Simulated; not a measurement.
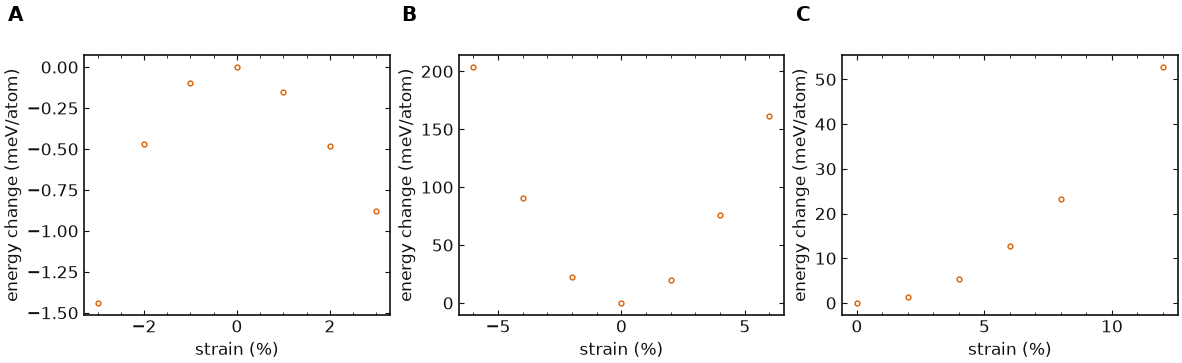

Each panel shows the energy change against strain for one of these solids: AlCu₃, Pm-3m (No. 221), 12.0 Å³/atom, strain kind shear ca; Mo, Im-3m (No. 229), 15.3 Å³/atom, strain kind biaxial ab; Ti, Im-3m (No. 229), 16.5 Å³/atom, strain kind uniaxial c.

Calculation: energy, stress and cell of a relaxed crystal along a series of strains, atoms and what the cell freedom names relaxed within the symmetry; stress is positive in compression; plane waves with PAW datasets, Γ-centred k mesh; energies extrapolated to zero smearing. Level: PBEsol, no spin polarisation.

**Which panel belongs to which solid?**

A is Ti (energy change from −1.44 meV/atom to 0.00 meV/atom); B is Mo (energy change from 0 meV/atom to 204 meV/atom); C is AlCu₃ (energy change from 0.00 meV/atom to 52.74 meV/atom).

For Ti, limits of the calculation: given cell is unstable to this strain.

Timing: 20 timed runs behind this (inputs of 2 to 4 atoms) needed 2.3 to 98 s of wall time each (median 55 s), on one thread of Arm Neoverse V2 or Intel Xeon Platinum 8488C (Sapphire Rapids). The hosts were shared, so the times are rough. The program was a development build.
